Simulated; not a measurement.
## Ti18O35: geometry relaxation (part 6 of 6)

Continued. System: Ti18O35 (defect cell, 53 atoms in the cell). Method: DFT PBE, scalar-relativistic, plane waves, PAW, spin-polarised; cutoff 420 eV, 2×1×2 k-mesh, Gaussian smearing of 0.05 eV, collinear spins. The structure derives from a Materials Project entry.

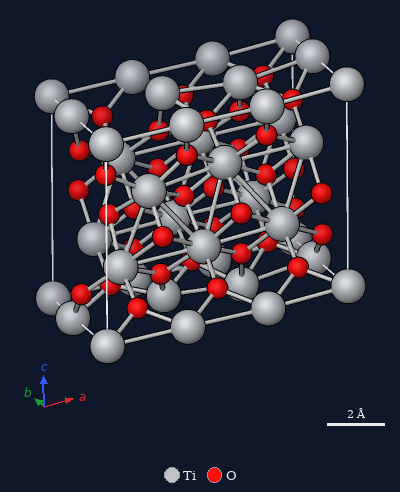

**Figure 1.** The geometry at step 8 of the log (ball-and-stick view of the cell of the calculation, seen slightly off an axis).

### Trajectory as extended XYZ, continued
```
53
Lattice="8.9048 0.0000 0.0000 0.0004 9.4152 0.0000 1.4836 0.2424 7.0835" Properties=species:S:1:pos:R:3:forces:R:3 step=6 energy=-64924.79488
Ti    2.9778    2.2245    4.6301    0.0720  -0.1442  -0.0173
Ti    2.9765    7.2836    4.8821   -0.0569   0.0080  -0.0558
Ti    5.9275    2.6695    4.8465    0.0868   0.0417   0.0832
Ti    5.9525    7.2918    4.8956    0.0392   0.0209  -0.0743
Ti    8.9448    2.6679    4.8354   -0.1476   0.0132   0.0922
Ti    8.9319    7.3170    4.8666   -0.0168   0.0613  -0.0846
Ti    1.4574    2.3791    2.1530   -0.0593  -0.0235  -0.1039
Ti    1.5002    7.0044    2.2910   -0.0390   0.0254   0.1435
Ti    4.5153    2.3598    2.1667    0.0100  -0.0598  -0.0562
Ti    4.4832    7.1938    2.3136    0.0010   0.1016   0.0595
Ti    7.4269    2.2974    2.2733    0.0062  -0.0910   0.0095
Ti    7.4160    7.1853    2.3154    0.0273   0.1280   0.0804
Ti    0.0153   -0.0117    0.0260   -0.0634  -0.1249   0.0322
Ti   -0.1756    4.8841    0.1765    0.1069  -0.0369  -0.0794
Ti    2.9846   -0.0224    0.0092    0.0159  -0.1131   0.0082
Ti    3.1695    4.8832    0.1903   -0.0466  -0.0548  -0.0218
Ti    5.9570    0.0501   -0.0516    0.0195  -0.0003  -0.0900
Ti    5.9584    4.6563   -0.0639   -0.0924   0.0390  -0.0154
O     2.9738    8.7310    6.1652   -0.0002   0.1074   0.0252
O     5.8565    4.0693    6.1651   -0.0464  -0.0948  -0.0525
O     5.9599    8.7329    6.1861   -0.0312  -0.0068   0.0182
O     9.0022    4.0747    6.1586    0.0763  -0.1439  -0.1309
O     8.9191    8.7216    6.1879    0.0089   0.0191   0.0146
O     1.5985    3.3778    3.8788    0.0078   0.1021   0.0794
O     1.4999    8.1348    3.9072   -0.0114  -0.0016  -0.0565
O     4.3697    3.3700    3.8816   -0.0608   0.1079   0.0504
O     4.4544    8.1839    3.9325   -0.0056   0.0444   0.0241
O     7.4282    3.4710    3.8840    0.0301  -0.0147   0.0108
O     7.4470    8.1968    3.9278    0.0136   0.0017  -0.0009
O     2.9682    3.3107    1.3435   -0.0770   0.0933  -0.1037
O     2.9631    7.9999    1.3837    0.0339   0.0626   0.0014
O     5.9501    3.3026    1.3576    0.0438  -0.0206   0.0117
O     5.9502    8.0859    1.4258   -0.0084  -0.0700   0.0554
O     8.9302    3.3078    1.3181    0.1044   0.0898  -0.0830
O     8.9355    8.0102    1.3989   -0.0082   0.0537  -0.0365
O     1.4791    1.6303    5.7007    0.0413   0.0717   0.0040
O     1.5144    6.2990    5.7113    0.0731  -0.1219   0.1419
O     4.4792    1.6229    5.6954   -0.0762   0.0634   0.0182
O     4.4518    6.3121    5.7309   -0.0461  -0.1073   0.0539
O     7.4355    1.6705    5.6950    0.0292   0.0482  -0.0378
O     7.4306    6.3399    5.7016    0.0262  -0.0654   0.0621
O     2.9771    1.3375    3.0924    0.0006  -0.1638   0.0403
O     3.0002    6.2137    3.2098   -0.0274  -0.0002   0.0140
O     5.9465    1.5117    3.1882    0.0054  -0.0003  -0.0678
O     5.9531    6.2679    3.2399   -0.0330  -0.0392  -0.0552
O     8.9219    1.5312    3.1787    0.0168  -0.0209   0.0376
O     8.8998    6.2117    3.2124    0.0525   0.0279  -0.0156
O     1.4999    0.9188    0.8916    0.0072   0.0759   0.0133
O     1.4946    5.5654    0.8931    0.0102  -0.2249  -0.2405
O     4.4578    0.9225    0.8932   -0.0220   0.0594   0.0149
O     4.5404    5.6702    0.9890    0.1416   0.1091   0.1063
O     7.4365    0.9095    0.9143    0.0558   0.0508   0.0472
O     7.3630    5.6727    0.9814   -0.1879   0.1174   0.1259
53
Lattice="8.9048 0.0000 0.0000 0.0004 9.4152 0.0000 1.4836 0.2424 7.0835" Properties=species:S:1:pos:R:3:forces:R:3 step=7 energy=-64924.79383 accepted=F
Ti    2.9848    2.1881    4.6127   -0.1317  -0.0023   0.1090
Ti    2.9595    7.2583    4.8816    0.0498  -0.0138   0.0490
Ti    5.9159    2.7011    4.8508   -0.0437  -0.0061   0.0019
Ti    5.9425    7.2558    4.8953    0.0023  -0.0605   0.0463
Ti    8.9266    2.6943    4.8535    0.2917  -0.0454  -0.1240
Ti    8.9248    7.3152    4.8676    0.0143  -0.0317   0.0737
Ti    1.4425    2.3678    2.1487    0.0338   0.0377   0.0523
Ti    1.4884    6.9918    2.2982    0.0740   0.0288  -0.0295
Ti    4.5086    2.3548    2.1479    0.0427   0.0253  -0.0820
Ti    4.4822    7.2435    2.3258   -0.0099  -0.0225  -0.0821
Ti    7.4188    2.2635    2.2736    0.0900   0.0323   0.0049
Ti    7.4189    7.2298    2.3203   -0.0300  -0.0387  -0.1198
Ti   -0.0144   -0.0121    0.0144    0.1352   0.1263  -0.0462
Ti   -0.1938    4.8847    0.1922    0.0869  -0.0190  -0.0546
Ti    2.9479   -0.0389   -0.0041    0.0770   0.0417   0.0565
Ti    3.1733    4.8872    0.2100   -0.0332  -0.0532  -0.0521
Ti    5.9166    0.0530   -0.0804    0.1616   0.0289  -0.0052
Ti    5.9470    4.6812   -0.0264    0.0749  -0.1530  -0.1517
O     2.9820    8.7303    6.1629   -0.0400  -0.0365  -0.0377
O     5.8473    4.0496    6.1836    0.0511   0.0447   0.0059
O     5.9680    8.7018    6.2027   -0.0240   0.0473  -0.0259
O     9.0312    4.0596    6.1635   -0.1608   0.0992   0.1265
O     8.9237    8.7062    6.1996   -0.0418  -0.0274  -0.0411
O     1.6108    3.3593    3.8856   -0.0254   0.0719  -0.0465
O     1.4958    8.1258    3.9127    0.0143  -0.0033  -0.0271
O     4.3627    3.3708    3.8822    0.0791   0.0100  -0.0114
O     4.4546    8.1856    3.9590    0.0129   0.0302  -0.0203
O     7.4315    3.4718    3.8872   -0.0512   0.0149   0.0409
O     7.4503    8.1987    3.9479    0.0259   0.0299  -0.0366
O     2.9579    3.3252    1.3477    0.0848  -0.0338   0.0347
O     2.9719    8.0289    1.3970   -0.0519  -0.0417   0.0272
O     5.9689    3.2974    1.3577   -0.0890   0.0084   0.0282
O     5.9569    8.1245    1.4501   -0.0084   0.0113   0.0045
O     8.9515    3.3261    1.3179   -0.0639  -0.0729   0.0925
O     8.9531    8.0279    1.4019   -0.0788  -0.0677   0.0718
O     1.4994    1.6248    5.6931   -0.1097  -0.0797   0.0746
O     1.5210    6.2819    5.7264   -0.0174   0.0922  -0.0793
O     4.4899    1.6172    5.6826    0.0359  -0.0126   0.0079
O     4.4436    6.2758    5.7237    0.0251   0.0310  -0.0288
O     7.4613    1.6661    5.6802   -0.1658  -0.0029   0.0070
O     7.4422    6.2987    5.6801   -0.0433   0.0556   0.0116
O     2.9902    1.3055    3.0734    0.0300   0.0021  -0.0280
O     3.0005    6.2202    3.2037   -0.0019  -0.0073   0.0205
O     5.9426    1.5117    3.1745    0.0134  -0.0453   0.0061
O     5.9508    6.2837    3.2334    0.0250  -0.0256   0.0097
O     8.9249    1.5276    3.1746   -0.0379  -0.0190  -0.0312
O     8.9023    6.2132    3.1996   -0.0088   0.0205   0.0305
O     1.5112    0.9326    0.8771   -0.0647  -0.0657  -0.0537
O     1.4958    5.5571    0.8649    0.0052   0.0760   0.0711
O     4.4690    0.9481    0.8624   -0.0749  -0.0209   0.0142
O     4.5557    5.7057    0.9912   -0.0507   0.0367   0.0774
O     7.4600    0.9207    0.9037   -0.1578  -0.0416  -0.0068
O     7.3388    5.7033    0.9917    0.0794   0.0473   0.0652
53
Lattice="8.9048 0.0000 0.0000 0.0004 9.4152 0.0000 1.4836 0.2424 7.0835" Properties=species:S:1:pos:R:3:forces:R:3 step=8 energy=-64924.82341
Ti    2.9803    2.2042    4.6230    0.0157  -0.0579   0.0410
Ti    2.9721    7.2723    4.8848   -0.0089   0.0031  -0.0164
Ti    5.9240    2.6854    4.8481   -0.0073   0.0215   0.0247
Ti    5.9507    7.2758    4.8951    0.0176  -0.0085  -0.0145
Ti    8.9448    2.6801    4.8402    0.0080   0.0111   0.0232
Ti    8.9302    7.3165    4.8655   -0.0160   0.0027  -0.0073
Ti    1.4541    2.3738    2.1473   -0.0382  -0.0057  -0.0409
Ti    1.4968    6.9976    2.2995    0.0006   0.0116   0.0376
Ti    4.5150    2.3526    2.1578    0.0263  -0.0188  -0.0283
Ti    4.4828    7.2190    2.3181   -0.0008   0.0304  -0.0141
Ti    7.4272    2.2808    2.2765    0.0124  -0.0339  -0.0019
Ti    7.4144    7.2089    2.3159    0.0016   0.0305  -0.0278
Ti    0.0104   -0.0144    0.0231    0.0033  -0.0041   0.0082
Ti   -0.1838    4.8860    0.1859    0.0161  -0.0330  -0.0504
Ti    2.9791   -0.0320    0.0025    0.0202  -0.0205   0.0086
Ti    3.1740    4.8846    0.2019   -0.0021  -0.0251  -0.0217
Ti    5.9516    0.0571   -0.0704    0.0047   0.0137  -0.0397
Ti    5.9543    4.6624   -0.0485   -0.0133   0.0153  -0.0069
O     2.9749    8.7378    6.1590   -0.0130   0.0052   0.0019
O     5.8528    4.0608    6.1720   -0.0118  -0.0051  -0.0029
O     5.9611    8.7233    6.1904   -0.0080   0.0034   0.0043
O     9.0085    4.0668    6.1613    0.0095  -0.0060  -0.0043
O     8.9191    8.7188    6.1884    0.0056  -0.0017  -0.0043
O     1.6028    3.3739    3.8815    0.0047   0.0344   0.0155
O     1.4985    8.1300    3.9051    0.0018   0.0127  -0.0020
O     4.3651    3.3685    3.8822   -0.0124   0.0418   0.0049
O     4.4535    8.1862    3.9440   -0.0062   0.0189   0.0106
O     7.4299    3.4714    3.8850    0.0006  -0.0090   0.0090
O     7.4494    8.1998    3.9349    0.0141  -0.0018   0.0014
O     2.9646    3.3160    1.3442   -0.0169   0.0099  -0.0134
O     2.9632    8.0114    1.3889   -0.0013   0.0124   0.0045
O     5.9559    3.2953    1.3579    0.0054   0.0186   0.0010
O     5.9504    8.1017    1.4340    0.0021  -0.0191   0.0399
O     8.9374    3.3133    1.3188    0.0393   0.0132   0.0007
O     8.9396    8.0154    1.3965   -0.0145   0.0001   0.0073
O     1.4829    1.6315    5.6989   -0.0123   0.0108   0.0107
O     1.5180    6.2926    5.7223    0.0123  -0.0011   0.0090
O     4.4792    1.6245    5.6930   -0.0060   0.0199   0.0061
O     4.4492    6.2979    5.7308   -0.0102  -0.0258   0.0004
O     7.4385    1.6722    5.6883   -0.0028   0.0087  -0.0188
O     7.4350    6.3248    5.6964    0.0048  -0.0038   0.0190
O     2.9809    1.3168    3.0863   -0.0021  -0.0399  -0.0007
O     2.9982    6.2158    3.2091   -0.0008  -0.0044   0.0180
O     5.9460    1.5099    3.1815    0.0007  -0.0215  -0.0178
O     5.9514    6.2770    3.2376   -0.0012  -0.0274  -0.0032
O     8.9242    1.5266    3.1796    0.0023   0.0029  -0.0191
O     8.9032    6.2142    3.2082   -0.0028   0.0039   0.0027
O     1.5009    0.9258    0.8829   -0.0036   0.0166   0.0098
O     1.4955    5.5530    0.8743    0.0077  -0.0252  -0.0250
O     4.4581    0.9326    0.8792   -0.0153   0.0059   0.0120
O     4.5508    5.6868    0.9974   -0.0060   0.0018   0.0075
O     7.4423    0.9135    0.9085    0.0005   0.0033   0.0252
O     7.3483    5.6857    0.9929   -0.0043   0.0150   0.0170
53
Lattice="8.9048 0.0000 0.0000 0.0004 9.4152 0.0000 1.4836 0.2424 7.0835" Properties=species:S:1:pos:R:3:forces:R:3 step=9 energy=-64924.82668
Ti    2.9808    2.1880    4.6258    0.0084  -0.0095   0.0122
Ti    2.9722    7.2738    4.8851   -0.0235  -0.0063   0.0078
Ti    5.9201    2.6951    4.8467   -0.0082   0.0021  -0.0046
Ti    5.9513    7.2666    4.8920   -0.0056   0.0031  -0.0019
Ti    8.9500    2.6896    4.8382    0.0054   0.0012   0.0003
Ti    8.9269    7.3156    4.8646    0.0239  -0.0034   0.0105
Ti    1.4553    2.3731    2.1424   -0.0371   0.0030  -0.0059
Ti    1.4958    6.9932    2.3077    0.0035   0.0017   0.0081
Ti    4.5158    2.3488    2.1556    0.0355  -0.0106  -0.0079
Ti    4.4826    7.2287    2.3170   -0.0103  -0.0020   0.0006
Ti    7.4283    2.2716    2.2779   -0.0005  -0.0021  -0.0143
Ti    7.4124    7.2190    2.3102    0.0090  -0.0040  -0.0127
Ti    0.0121   -0.0148    0.0260   -0.0069  -0.0058   0.0019
Ti   -0.1831    4.8846    0.1834    0.0051   0.0047  -0.0215
Ti    2.9835   -0.0361    0.0042    0.0038  -0.0158   0.0009
Ti    3.1734    4.8831    0.2016   -0.0146   0.0065  -0.0093
Ti    5.9520    0.0626   -0.0877    0.0066   0.0023  -0.0036
Ti    5.9535    4.6674   -0.0382    0.0073  -0.0105  -0.0049
O     2.9735    8.7401    6.1588   -0.0030   0.0042   0.0071
O     5.8554    4.0614    6.1729   -0.0050   0.0010   0.0065
O     5.9598    8.7210    6.1910   -0.0063  -0.0089  -0.0071
O     9.0057    4.0673    6.1622   -0.0004   0.0013   0.0052
O     8.9198    8.7180    6.1893    0.0082  -0.0023  -0.0056
O     1.6058    3.3715    3.8836    0.0170   0.0095   0.0132
O     1.4979    8.1306    3.9063   -0.0063   0.0181   0.0009
O     4.3629    3.3659    3.8822   -0.0195   0.0067   0.0152
O     4.4530    8.1882    3.9465    0.0094   0.0072  -0.0061
O     7.4301    3.4709    3.8859   -0.0026   0.0002   0.0007
O     7.4498    8.2003    3.9361   -0.0046  -0.0063  -0.0083
O     2.9652    3.3148    1.3429   -0.0052   0.0008  -0.0007
O     2.9608    8.0151    1.3930    0.0031   0.0044  -0.0020
O     5.9564    3.2974    1.3614    0.0005   0.0037   0.0019
O     5.9493    8.1035    1.4350    0.0021  -0.0021   0.0223
O     8.9411    3.3130    1.3172    0.0161   0.0058   0.0036
O     8.9398    8.0185    1.3998   -0.0095  -0.0065   0.0058
O     1.4788    1.6307    5.7000    0.0027   0.0162  -0.0097
O     1.5188    6.2923    5.7224    0.0030  -0.0037   0.0081
O     4.4810    1.6249    5.6950   -0.0058   0.0239  -0.0163
O     4.4478    6.2932    5.7283    0.0029  -0.0104   0.0047
O     7.4379    1.6714    5.6818   -0.0002   0.0146  -0.0080
O     7.4354    6.3256    5.7005   -0.0022   0.0012   0.0027
O     2.9818    1.3084    3.0846    0.0002  -0.0037   0.0046
O     2.9973    6.2174    3.2123    0.0091  -0.0125  -0.0065
O     5.9458    1.5074    3.1792    0.0003  -0.0136  -0.0039
O     5.9508    6.2773    3.2369    0.0004  -0.0056  -0.0007
O     8.9261    1.5268    3.1766   -0.0041  -0.0068  -0.0032
O     8.9028    6.2145    3.2101   -0.0088  -0.0011  -0.0011
O     1.5002    0.9285    0.8808    0.0047  -0.0007   0.0007
O     1.4961    5.5522    0.8731    0.0061  -0.0160  -0.0139
O     4.4591    0.9323    0.8764   -0.0068   0.0061   0.0073
O     4.5466    5.6905    0.9998   -0.0037   0.0063   0.0070
O     7.4395    0.9122    0.9084    0.0042   0.0023   0.0051
O     7.3521    5.6893    0.9946    0.0021   0.0119   0.0153
```

### Results in brief

| quantity | value |
| --- | --- |
| outcome | converged |
| electrons treated | 426 |
| free energy | −64924.8267 eV |
| Fermi energy | 10.377 eV |
| net moment of the cell | 1.00 μB |
| integrated absolute moment | 1.18 μB |
| final volume | 593.88 Å³ |
| largest force (length of the vector) at the end | 0.038 eV/Å |
| hardware | 8 threads of Arm Neoverse V2, 24 GiB of memory available, shared host |
| wall time | 8.6 min (CPU time 67 min) |
| peak memory | 6.9 GiB |

### Remarks

Warnings of the run: starting moments were lost or changed. The k-point mesh may be coarse for a cell of this size, so the results may not be converged.
